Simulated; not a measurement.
Si: nudged elastic band (part 1 of 3)

- system: Si (defect cell, 33 atoms in the cell)
- method: DFT PBE, scalar-relativistic, plane waves, PAW, no spin polarisation

The structure derives from a Materials Project entry. It belongs to a series of runs on one base structure; here: climbing-image band for the jump of Si by 3.14 A. Figures and captions count atoms from 1; the log counts them from 0 in places.

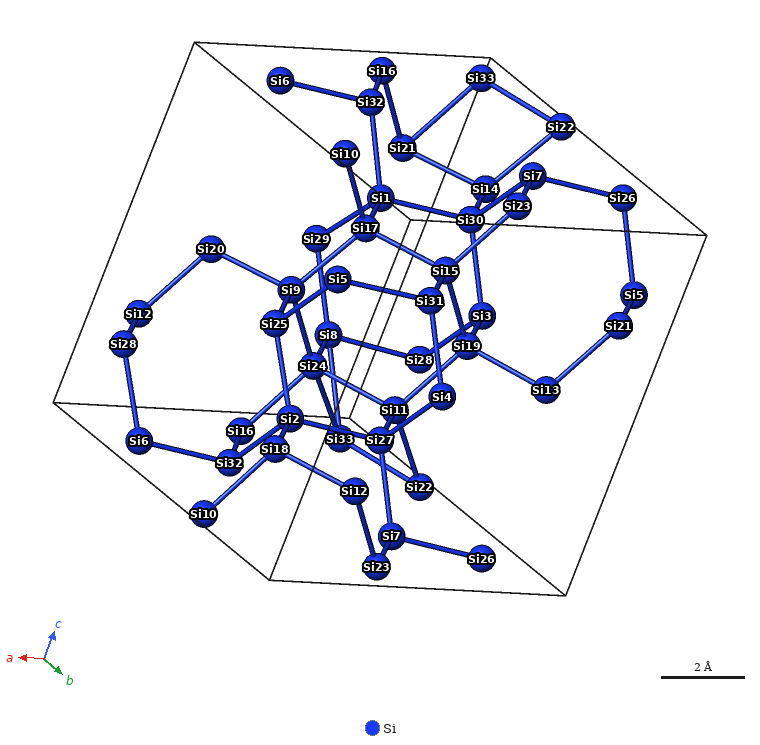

Figure 1. The starting structure (ball-and-stick view of the cell of the calculation, seen at an oblique angle; atoms are numbered from 1 in the order of the input). Near neighbours in the crystal (not all of them lie inside the picture): Si has 4 Si at 2.35 to 2.40 Å; Si has 5 Si at 2.36 to 2.60 Å; Si has 6 Si at 2.57 to 2.60 Å.

## Key numbers

- outcome: converged
- highest image above the start: 0.396 eV
- highest image above the end: 0.396 eV
- electrons treated: 132
- hardware: 4 threads of Arm Neoverse V2, 24 GiB of memory available, shared host
- wall time: 2.2 min (CPU time 7.1 min)
- peak memory: 2.3 GiB

## Notes

The order of the saddle point was not checked.

## Input file
```yaml
crystal:
  lattice:
    - [1.0e-10, -6.6706137337, 6.3650227274]
    - [-1.0e-10, 6.6706137337, 6.3650227274]
    - [-7.7025612697, -1.0e-10, -6.3650227274]
  atoms:
    - { symbol: Si, position: [0.487969127, 0.3245623482, 0.7497909897] }
    - { symbol: Si, position: [0.738113696, 0.5747374094, 0.2502008779] }
    - { symbol: Si, position: [0.1159951094, 0.4471934126, 0.4994182976] }
    - { symbol: Si, position: [0.6164989783, 0.9477115024, 0.5004608173] }
    - { symbol: Si, position: [0.9890488625, 0.8154738582, 0.7441660095] }
    - { symbol: Si, position: [0.8577297008, 0.2033443237, -3.4948e-06] }
    - { symbol: Si, position: [0.3661419956, 0.6971898614, -4.45703e-05] }
    - { symbol: Si, position: [0.244573066, 0.0714661828, 0.2556123078] }
    - { symbol: Si, position: [0.7042727726, 0.3660129946, 0.5061859457] }
    - { symbol: Si, position: [0.9447397323, 0.6223080392, 3.4948e-06] }
    - { symbol: Si, position: [0.3218345426, 0.4884824125, 0.2494927691] }
    - { symbol: Si, position: [0.8231601065, 0.9905797107, 0.2497355434] }
    - { symbol: Si, position: [0.1981041671, 0.8597962134, 0.4936370308] }
    - { symbol: Si, position: [0.072258965, 0.2389846279, 0.7503756357] }
    - { symbol: Si, position: [0.5734835651, 0.7409030853, 0.7502467208] }
    - { symbol: Si, position: [0.4476135897, 0.111874998, 2.86649e-05] }
    - { symbol: Si, position: [0.6755412201, 0.5118184129, 0.7497694322] }
    - { symbol: Si, position: [0.9257084263, 0.7619895521, 0.2502009655] }
    - { symbol: Si, position: [0.3024424186, 0.6336733275, 0.4994877773] }
    - { symbol: Si, position: [0.8028847231, 0.1341077108, 0.500413832] }
    - { symbol: Si, position: [0.1785415715, 0.0056391147, 0.744771832] }
    - { symbol: Si, position: [0.0469529819, 0.3914944183, -0.0001165085] }
    - { symbol: Si, position: [0.5527985627, 0.8840273504, -2.29011e-05] }
    - { symbol: Si, position: [0.4334221573, 0.2606735645, 0.2549471823] }
    - { symbol: Si, position: [0.8835230213, 0.5448938076, 0.4930170029] }
    - { symbol: Si, position: [0.1383118479, 0.8022352446, 0.0001169042] }
    - { symbol: Si, position: [0.5090799879, 0.6766961324, 0.2498596071] }
    - { symbol: Si, position: [0.0109903962, 0.1776497326, 0.2495326376] }
    - { symbol: Si, position: [0.3904938515, 0.0519234635, 0.506885197] }
    - { symbol: Si, position: [0.2592357751, 0.4268122629, 0.7500561399] }
    - { symbol: Si, position: [0.7615376217, 0.928214342, 0.7504018728] }
    - { symbol: Si, position: [0.6270714168, 0.3055615897, 6.4741e-06] }
    - { symbol: Si, position: [0.1214090691, 0.1242136005, -0.0007026156] }
basis:
  ecutwfc: 420
  xc_grid: 2
kpoints:
  mp_grid: { grid: [2, 2, 2], shift: [0.5, 0.5, 0.5] }
hamiltonian:
  xc: pbe
scf:
  occupations: { method: gaussian, width: 0.02 }
output:
  forces: true
neb:
  images: 3
  f_tol: 0.05
  max_iterations: 70
  order_check: false
  final_atoms:
    - { symbol: Si, position: [0.4909200121, 0.3233038676, 0.7501403929] }
    - { symbol: Si, position: [0.7407642249, 0.5731877371, 0.2499438601] }
    - { symbol: Si, position: [0.1164769787, 0.4551061924, 0.5069829971] }
    - { symbol: Si, position: [0.6095061485, 0.9480765365, 0.493114803] }
    - { symbol: Si, position: [0.9890096038, 0.8223502674, 0.7504673624] }
    - { symbol: Si, position: [0.8616881521, 0.1977647554, -0.0001169042] }
    - { symbol: Si, position: [0.3729285832, 0.6944384103, -6.4741e-06] }
    - { symbol: Si, position: [0.2384623783, 0.071785658, 0.2495981272] }
    - { symbol: Si, position: [0.6975575814, 0.3663266725, 0.5005122227] }
    - { symbol: Si, position: [0.9530470181, 0.6085055817, 0.0001165085] }
    - { symbol: Si, position: [0.3244587799, 0.4881815871, 0.2502305678] }
    - { symbol: Si, position: [0.8214584285, 0.9943608853, 0.255228168] }
    - { symbol: Si, position: [0.1971152769, 0.8658922892, 0.499586168] }
    - { symbol: Si, position: [0.0742915737, 0.2380104479, 0.7497990345] }
    - { symbol: Si, position: [0.5665778427, 0.7393264355, 0.7450528177] }
    - { symbol: Si, position: [0.4472014373, 0.1159726496, 2.29011e-05] }
    - { symbol: Si, position: [0.6781654574, 0.5115175875, 0.7505072309] }
    - { symbol: Si, position: [0.927741035, 0.7610153721, 0.2496243643] }
    - { symbol: Si, position: [0.2957272274, 0.6339870054, 0.4938140543] }
    - { symbol: Si, position: [0.8018958329, 0.1402037866, 0.5063629692] }
    - { symbol: Si, position: [0.1768398935, 0.0094202893, 0.7502644566] }
    - { symbol: Si, position: [0.0552602677, 0.3776919608, -3.4948e-06] }
    - { symbol: Si, position: [0.5523864103, 0.888125002, -2.86649e-05] }
    - { symbol: Si, position: [0.4265164349, 0.2590969147, 0.2497532792] }
    - { symbol: Si, position: [0.8840048906, 0.5528065874, 0.5005817024] }
    - { symbol: Si, position: [0.1422702992, 0.7966556763, 3.4948e-06] }
    - { symbol: Si, position: [0.512030873, 0.6754376518, 0.2502090103] }
    - { symbol: Si, position: [0.0109511375, 0.1845261418, 0.2558339905] }
    - { symbol: Si, position: [0.3835010217, 0.0522884976, 0.4995391827] }
    - { symbol: Si, position: [0.261886304, 0.4252625906, 0.7497991221] }
    - { symbol: Si, position: [0.755426934, 0.9285338172, 0.7443876922] }
    - { symbol: Si, position: [0.6338580044, 0.3028101386, 4.45703e-05] }
    - { symbol: Si, position: [-0.1214090691, -0.1242136005, 0.0007026156] }
```

Command:
```bash
dft run input.yaml --threads 4 --pin off --max-ram 8192MiB --backend cpu --events-out ev --progress --plain --runs-dir out
```

## What the program printed
```
Warning: neb: disabling space-group detection — the band's intermediate images generally break the endpoint symmetry, so no spatial operation reduces the k-mesh or symmetrises the density, except that a semilocal band can use its path's symmetry ahead of convergence; time reversal is kept, so that k and −k are solved as one point where they differ and the mesh holds both, and exact exchange and, on two spinor components, a DFT+U term hold to it where the run has them: on two components no moment then forms, and a state that bears one, which a typed moment (crystal.atoms[].spin; refused beside efield: under a hybrid functional) reaches, can lie lower, under hf by electronvolts; crystal.symmetry.detect: false (a key that needs symmetry detection or time reversal refuses this as the deck is read) with time_reversal: false beside it drops time reversal too
Engine: dft, aarch64-unknown-linux-gnu
Pseudopotentials: kind: paw
Pseudopotential: Si, paw, valence charge 4, recommended cutoff 420 eV (normal), Si.paw
Functional definition: PBE
  parameter kappa = 0.804
  parameter beta = 0.06672455060314922
  exchange = pbe_x(kappa = kappa, mu = beta*pi^2/3)
  correlation = pbe_c(beta = beta)
parallel-image band execution: 3 concurrent image workers
NEB image 0
Crystal: 33 atoms, lattice volume = 654.080 Å³
Basis set: ecut = 420 eV, 12787 PW (Γ), exchange–correlation on 128×128×144 points (8 copies of the dense FFT grid, shifted against one another)
Bands: 99, of which v1, the nominal top of the filled ones, is band 66 counted from 1 (65 counted from 0)
Symmetry: 1 space group operations
k-points: 4 of 8 (time reversal used)
Non-local potential: Si, projectors of the file, l = 0: 2, l = 1: 2, l = 2: 2
PAW form: soft (Blöchl's): semilocal exchange-correlation on the pseudo side does not see the compensation charge
PAW one-centre angular grid: Si, 110 points (default); XC on 64 Gauss nodes
Initial density: superposition of atomic densities (neutral atoms: chi_scale 0, normalization atom), corrected by the library's trained network
Initial wavefunctions: pseudopotential atomic-orbital guess
Functional: x = pbe(κ = 0.804, μ = 0.2195149727645171), c = pbe(β = 0.06672455060314922)
SCF iter   1: F=—  HF=-20977.994691 eV  |F-HF|=—  |Δ(HF+E_count)|=         —  Δρ=2.33e-3  dr2=7.38e-2  ethr=1.77e-3  ⟨swp⟩=6.5  Hψ=1909  notcnv=0  defer=34
preconditioner: auto → Resta (q_TF=auto, 2.090 Å⁻¹)  ε∞=5.6  [insulator: Δε(μ)=0.078 eV  Ē_g=7.756 eV  σ=0.020 eV  W_gap=0.65  n_scr=100 (ndim 8)  ℏωp=16.7 eV  f_vac=0.000  D(μ)=38.54/eV (n_scr^D=400)  ε∞_Penn≈5.6]
SCF iter   2: F=—  HF=-20977.989243 eV  |F-HF|=—  |Δ(HF+E_count)|=   5.45e-3  Δρ=1.17e-3  dr2=1.30e-2  ethr=5.59e-5  ⟨swp⟩=3.8  Hψ=666  notcnv=0  defer=98
SCF iter   3: F=—  HF=-20977.988760 eV  |F-HF|=—  |Δ(HF+E_count)|=   4.83e-4  Δρ=5.03e-4  dr2=2.69e-3  ethr=9.85e-6  ⟨swp⟩=2.5  Hψ=507  notcnv=0  defer=98
SCF iter   4: F=—  HF=-20977.988995 eV  |F-HF|=—  |Δ(HF+E_count)|=   2.35e-4  Δρ=9.44e-5  dr2=1.06e-4  ethr=2.04e-6  ⟨swp⟩=2.0  Hψ=466  notcnv=0  defer=98
SCF iter   5: F=—  HF=-20977.989089 eV  |F-HF|=—  |Δ(HF+E_count)|=   9.42e-5  Δρ=2.74e-5  dr2=8.65e-6  ethr=8.01e-8  ⟨swp⟩=2.0  Hψ=556  notcnv=0  defer=98
SCF iter   6: F=—  HF=-20977.989274 eV  |F-HF|=—  |Δ(HF+E_count)|=   1.85e-4  Δρ=7.43e-6  dr2=9.28e-7  ethr=6.55e-9  ⟨swp⟩=2.0  Hψ=545  notcnv=0  defer=98
SCF iter   7: F=—  HF=-20977.989274 eV  |F-HF|=—  |Δ(HF+E_count)|=   4.11e-7  Δρ=2.49e-6  dr2=1.12e-7  ethr=7.58e-11  ⟨swp⟩=5.0  Hψ=1241  notcnv=0
SCF iter   8: F=-20977.989274 eV  HF=-20977.989274 eV  |F-HF|=1.25e-9  |Δ(HF+E_count)|=   5.24e-8  Δρ=7.27e-7  dr2=1.02e-8  ethr=7.58e-11  ⟨swp⟩=4.0  Hψ=1115  notcnv=0
SCF 1 converged in 8 iterations: F = -20977.989274 eV  dr2 = 1.02e-8
  greatest PAW one-centre occupation: 0.726 electrons in one spin orbital (limit 2), on the Si atom at site 32 (counted from 0), in its partial waves of l = 0
NSCF: frozen V_eff on 4 k-points
NEB image 4
SCF iter   1: F=—  HF=-20977.994714 eV  |F-HF|=—  |Δ(HF+E_count)|=         —  Δρ=2.33e-3  dr2=7.39e-2  ethr=1.77e-3  ⟨swp⟩=6.5  Hψ=1909  notcnv=0  defer=33
SCF iter   2: F=—  HF=-20977.989240 eV  |F-HF|=—  |Δ(HF+E_count)|=   5.47e-3  Δρ=1.17e-3  dr2=1.30e-2  ethr=5.60e-5  ⟨swp⟩=3.8  Hψ=666  notcnv=0  defer=98
SCF iter   3: F=—  HF=-20977.988764 eV  |F-HF|=—  |Δ(HF+E_count)|=   4.77e-4  Δρ=5.03e-4  dr2=2.69e-3  ethr=9.85e-6  ⟨swp⟩=2.5  Hψ=507  notcnv=0  defer=98
SCF iter   4: F=—  HF=-20977.988995 eV  |F-HF|=—  |Δ(HF+E_count)|=   2.31e-4  Δρ=9.44e-5  dr2=1.06e-4  ethr=2.04e-6  ⟨swp⟩=2.0  Hψ=466  notcnv=0  defer=98
SCF iter   5: F=—  HF=-20977.989088 eV  |F-HF|=—  |Δ(HF+E_count)|=   9.28e-5  Δρ=2.75e-5  dr2=8.66e-6  ethr=8.03e-8  ⟨swp⟩=2.0  Hψ=556  notcnv=0  defer=98
SCF iter   6: F=—  HF=-20977.989274 eV  |F-HF|=—  |Δ(HF+E_count)|=   1.86e-4  Δρ=7.43e-6  dr2=9.31e-7  ethr=6.56e-9  ⟨swp⟩=2.0  Hψ=545  notcnv=0  defer=98
SCF iter   7: F=—  HF=-20977.989274 eV  |F-HF|=—  |Δ(HF+E_count)|=   4.10e-7  Δρ=2.46e-6  dr2=1.09e-7  ethr=7.05e-10  ⟨swp⟩=2.0  Hψ=466  notcnv=0  defer=98
SCF iter   8: F=-20977.989274 eV  HF=-20977.989274 eV  |F-HF|=1.08e-9  |Δ(HF+E_count)|=   5.32e-8  Δρ=7.28e-7  dr2=9.75e-9  ethr=7.58e-11  ⟨swp⟩=4.0  Hψ=1126  notcnv=0
SCF 2 converged in 8 iterations: F = -20977.989274 eV  dr2 = 9.75e-9
[... from here on the iterations of each SCF are left out, up to the last one ...]
NSCF: frozen V_eff on 4 k-points
NEB end point (image 0): max|allowed force component| = 1.617e-2 eV/Å (the criterion of neb.relax_end_points is 1.000e-2)
NEB end point (image 4): max|allowed force component| = 1.617e-2 eV/Å (the criterion of neb.relax_end_points is 1.000e-2)
NEB image 1
preconditioner: auto → Resta (q_TF=auto, 2.090 Å⁻¹)  ε∞=5.6  [insulator: Δε(μ)=0.021 eV  Ē_g=7.775 eV  σ=0.020 eV  W_gap=0.55  n_scr=100 (ndim 8)  ℏωp=16.7 eV  f_vac=0.000  D(μ)=37.41/eV (n_scr^D=362)  ε∞_Penn≈5.6]
preconditioner: auto → Kerker (q_TF=auto, 2.090 Å⁻¹)  [metal: Δε(μ)=0.000 eV  Ē_g=7.776 eV  σ=0.020 eV  W_gap=0.01  n_scr=100 (ndim 8)  ℏωp=16.7 eV  f_vac=0.000  D(μ)=56.28/eV (n_scr^D=678)]
SCF 3 converged in 8 iterations: F = -20977.495957 eV  dr2 = 1.48e-8
NEB image 2
preconditioner: auto → Resta (q_TF=auto, 2.090 Å⁻¹)  ε∞=5.6  [insulator: Δε(μ)=0.505 eV  Ē_g=7.800 eV  σ=0.020 eV  W_gap=1.00  n_scr=100 (ndim 8)  ℏωp=16.7 eV  f_vac=0.000  D(μ)=0.00/eV (n_scr^D=0)  ε∞_Penn≈5.6]
SCF 4 converged in 7 iterations: F = -20977.058891 eV  dr2 = 5.37e-8
NEB image 3
SCF 5 converged in 8 iterations: F = -20977.495957 eV  dr2 = 1.49e-8
NEB iter   1: max|band force component| = 1.196e0 eV/Å  barrier→ = 0.9304 eV  barrier← = 0.9304 eV  Δτ_max = 0.0672 Å  (39 SCF iters)
NEB image 1
Initial density: handed on by an earlier stage of this run
Initial wavefunctions: those handed on with the density
preconditioner: auto → Kerker (q_TF=auto, 2.090 Å⁻¹)  [metal: Δε(μ)=0.017 eV  Ē_g=7.768 eV  σ=0.020 eV  W_gap=0.44  n_scr=100 (ndim 8)  ℏωp=16.7 eV  f_vac=0.000  D(μ)=35.81/eV (n_scr^D=338)]
SCF 6 converged in 7 iterations: F = -20977.742034 eV  dr2 = 3.54e-8
NEB image 2
preconditioner: auto → Resta (q_TF=auto, 2.090 Å⁻¹)  ε∞=5.6  [insulator: Δε(μ)=0.375 eV  Ē_g=7.785 eV  σ=0.020 eV  W_gap=1.00  n_scr=100 (ndim 8)  ℏωp=16.7 eV  f_vac=0.000  D(μ)=0.00/eV (n_scr^D=0)  ε∞_Penn≈5.6]
SCF 7 converged in 7 iterations: F = -20977.517369 eV  dr2 = 1.23e-8
NEB image 3
SCF 8 converged in 7 iterations: F = -20977.742034 eV  dr2 = 3.52e-8
NEB iter   2: max|band force component| = 5.776e-1 eV/Å  barrier→ = 0.4719 eV  barrier← = 0.4719 eV  Δτ_max = 0.0539 Å  (21 SCF iters)
NEB image 1
preconditioner: auto → Kerker (q_TF=auto, 2.090 Å⁻¹)  [metal: Δε(μ)=0.013 eV  Ē_g=7.761 eV  σ=0.020 eV  W_gap=0.34  n_scr=100 (ndim 8)  ℏωp=16.7 eV  f_vac=0.000  D(μ)=34.61/eV (n_scr^D=314)]
preconditioner: auto → Resta (q_TF=auto, 2.090 Å⁻¹)  ε∞=5.6  [insulator: Δε(μ)=0.034 eV  Ē_g=7.768 eV  σ=0.020 eV  W_gap=0.53  n_scr=100 (ndim 8)  ℏωp=16.7 eV  f_vac=0.000  D(μ)=38.73/eV (n_scr^D=400)  ε∞_Penn≈5.6]
SCF 9 converged in 7 iterations: F = -20977.813810 eV  dr2 = 6.44e-8
```
